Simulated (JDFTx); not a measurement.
The calculation's input:

```
include CaO.lattice
coords-type Lattice
include CaO.ionpos

ion-species pseudo/Ca.upf
ion-species pseudo/O.upf
elec-cutoff 42 336
elec-ex-corr gga-PBEsol
kpoint-folding 10 10 10
elec-smearing Fermi 0.0018374661
elec-n-bands 14
electronic-SCF nIterations 100 energyDiffThreshold 1e-09
electronic-minimize nIterations 30 energyDiffThreshold 1e-7
forces-output-coords Cartesian

dump-name run.$VAR
dump End Ecomponents EigStats BandEigs Kpoints Forces Stress ElecDensity Dtot KEdensity
```

Run with:

```sh
jdftx -c 1 -i CaO.in -o CaO.out
```

Below, planes, directions and counts refer to the conventional cell (a = 4.84 Å, b = 4.84 Å, c = 4.84 Å, α = 90.00°, β = 90.00°, γ = 90.00°).

Space group Fm-3m; a cell that goes back to a database of computed crystals (as listed there, or changed since), not necessarily the ambient phase; computed pressure about −5 GPa in this cell.

The calculation used JDFTx, Kohn-Sham DFT of a periodic cell, PBEsol, PseudoDojo-SR-PBEsol-0.4.1-standard.

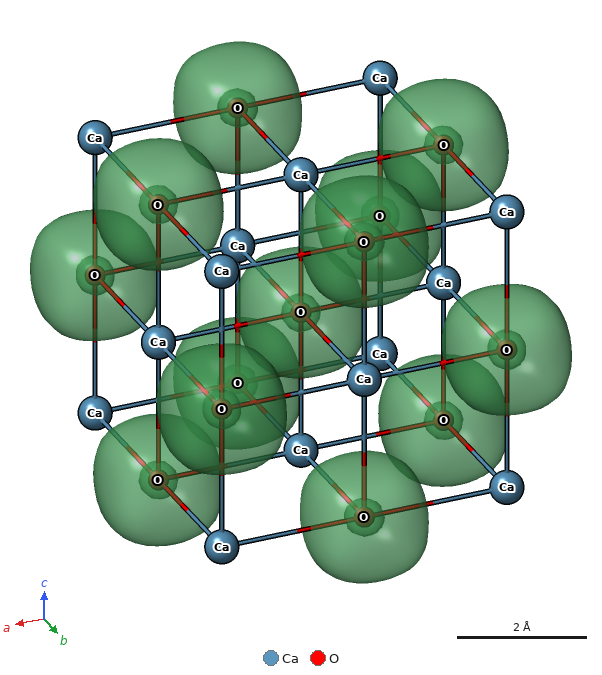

CaO. Isosurface of the ELF at 0.6 (green), seen at an oblique angle. Core shells and regions of very low density are left out. Sticks mark near contacts.

In a pseudopotential calculation such maps are meaningful between the atoms, not at the nuclei.

Describe the localisation domains.

The surface consists of four regions wrapped around O (the valence shell of each), counted in one cell of 8 atoms. Regions shared between cells count once. Along the contacts the grid gives the following. Ca–O (2.42 Å): the ELF is about 0.10 at the midpoint; an ionic contact with no shared pair.

Does the calculation give a band gap?

It is gapped, with a Kohn–Sham gap of 3.6 eV on the k-point mesh (the band edges may lie off the mesh, which would make the gap smaller).

The PBEsol equation of state behind this (2 atoms in its input) took 86 s of wall time on one thread of Arm Neoverse V2. The host was shared, so the time is rough.
